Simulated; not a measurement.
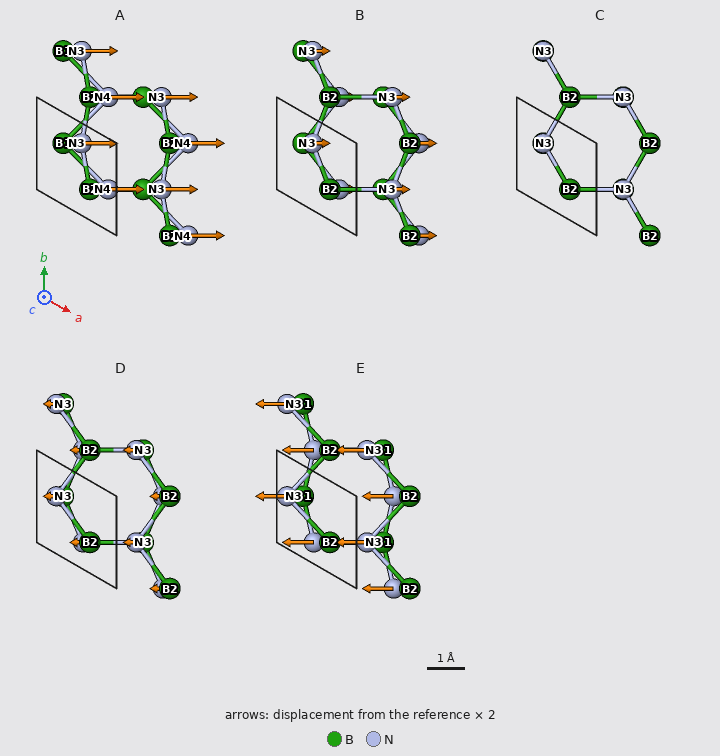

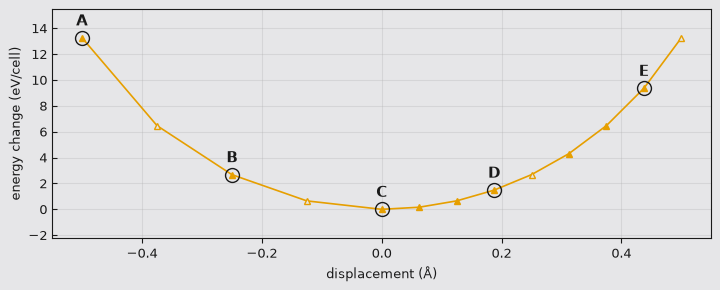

A crystal of BN (P6_3/mmc): the whole N sublattice is shifted rigidly, towards the nearest copy of atom 2 (B) at 1.446 Å, all else fixed. The lettered frames are marked on the plot. Hollow markers are points alike by symmetry, not computed again. Style: ball-and-stick. Shown: the cell of the calculation, repeated 1 × 1 × 1 with one cell outlined, repeated 2 × 2 × 1 with one cell outlined, along the c axis. Orange arrows: displacements from the reference.

Computed with DFT PBE, scalar-relativistic, plane waves, PAW. (plane-wave cutoff 420 eV; k-point mesh 12 × 12 × 4; occupations gaussian; smearing width 0.05 eV; no spin polarisation). Energies (free energies at the smearing named) are counted from the cell as listed in its source, which wasn't relaxed.

### Describe the profile.

The lowest computed point lies at the displacement 0.00 Å (0.00 eV/cell). The end points stand at 13.26 eV/cell (−0.50 Å) and 13.26 eV/cell (0.50 Å). A fit over the points gives a curvature at zero of about 83 eV/Å² per cell. The well is symmetric. At the highest point the shortest interatomic distance is 0.95 Å, against 1.45 Å in the reference. The distortion takes the space group from P6_3/mmc to Amm2.

The computed points:

| displacement (Å) | energy change (eV/cell) |
| --- | --- |
| −0.5000 | 13.26 |
| −0.3750 | 6.47 |
| −0.2500 | 2.68 |
| −0.1250 | 0.65 |
| 0.0000 | 0.00 |
| 0.0625 | 0.16 |
| 0.1250 | 0.65 |
| 0.1875 | 1.48 |
| 0.2500 | 2.68 |
| 0.3125 | 4.31 |
| 0.3750 | 6.47 |
| 0.4375 | 9.36 |
| 0.5000 | 13.26 |

Points that are alike by symmetry were computed once.

Limits of the set-up: without a dispersion correction the spacing of layers or molecules that only dispersion holds together is unreliable.

Time and hardware: 9 of the runs behind this (PBE single point; inputs of 4 atoms) needed 1.6 to 7.5 s of wall time each (median 4.7 s), on one thread of AMD EPYC 7R43 (Zen 3) or Arm Neoverse V2. Launch command: `dft run input.yaml --threads 1 --pin off --max-ram 2560MiB --backend cpu --events-out ev --progress --plain --runs-dir out`. The hosts were shared, so the times are rough. The program was a development build.
